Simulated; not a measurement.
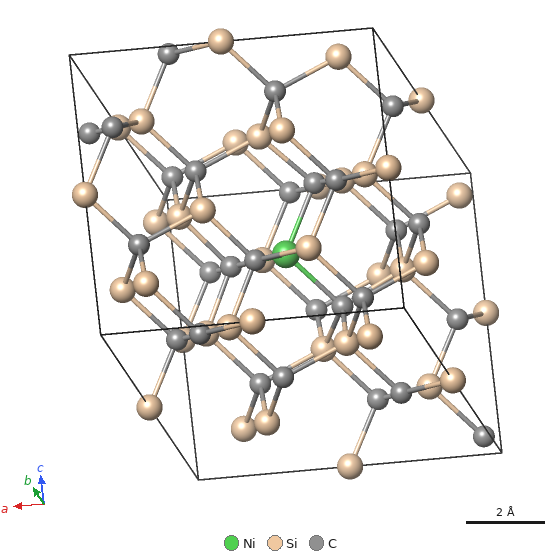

We look at a ball-and-stick model of the crystal from a general direction. The supercell is outlined; an atom on or near a face, edge or corner is repeated at each equivalent position. The host is SiC, in a cell of 48 sites, and the cell carries a charge of -1.

Where does the cell differ from the host, and how?

Answer. Nickel on a silicon site (a substitutional impurity). It is bonded to four C in a tetrahedral arrangement at about 2.0 Å.

Computational set-up: DFT PBE, scalar-relativistic, plane waves, PAW, 420 eV cutoff, a 2×2×2 k-point grid, Gaussian smearing of 0.01 eV, collinear spins.

Is there a net spin in the supercell?

Answer. Yes, a net moment of 3.0 μB per cell in this solution.

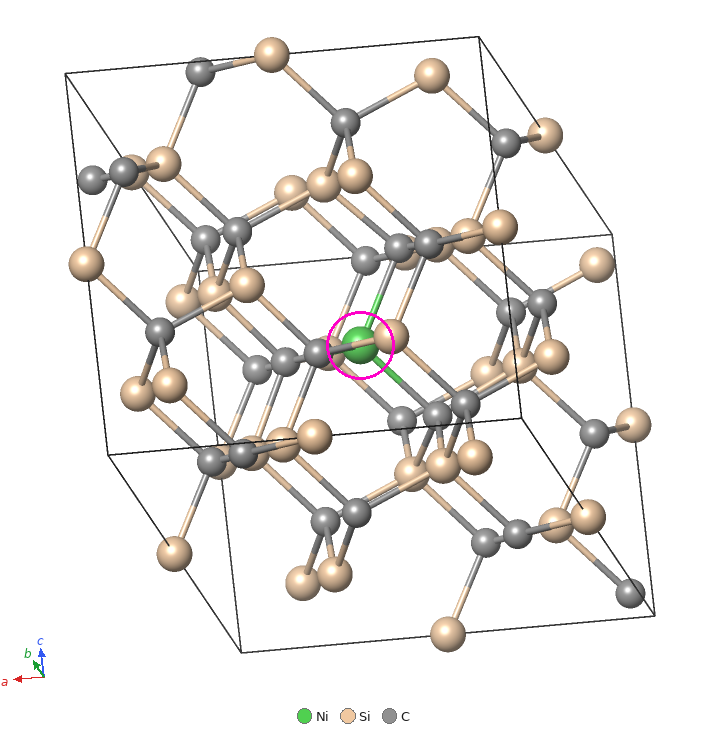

The same cell with a ring at the defect's site.

The atoms were relaxed in the host's cell with the program, DFT PBE, scalar-relativistic, plane waves, PAW.

Run time: the PBE relaxation behind this (48 atoms in its input) took 45 s on 4 threads (processor not recorded). Launch command: `dft run input.yaml --threads 4 --pin off --max-ram 6144MiB --backend cpu --events-out ev --progress --plain --runs-dir out`. The program was a development build.
